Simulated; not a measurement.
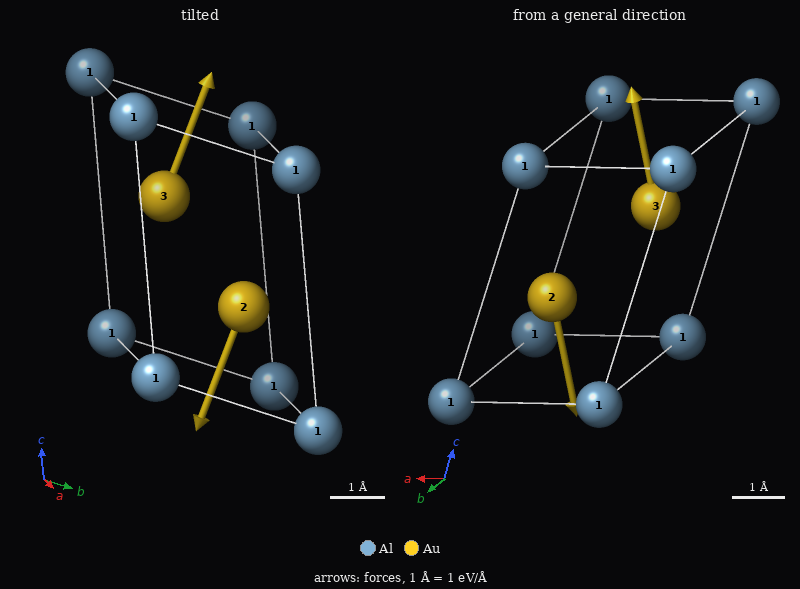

We look at a spheres-only model of the crystal slightly off an axis and from a general direction. The cell (the run's own, in a reduced setting) is drawn as a box. The arrows are the computed forces on the atoms.

System: AlAu2. Setup: DFT PBE, scalar-relativistic, plane waves, PAW; a kinetic-energy cutoff of 420 eV, k-points about 0.15 Å⁻¹ apart, Gaussian smearing of 0.1 eV, no spin polarisation.

> Is the structure at rest?

No. The atoms still feel forces of up to about 2.1 eV/Å, far above a usual threshold of 0.01 to 0.03 eV/Å.

> On which atom is the force largest?

Au2 and Au3, about 2.1 eV/Å.

It goes back to a structure listed in the Materials Project. The cell was then strained or its atoms displaced on purpose. The program was used for an electronic-structure calculation on it.

The PBE single point behind this (3 atoms in its input) took 21 s on one thread (processor not recorded). The program was a development build.
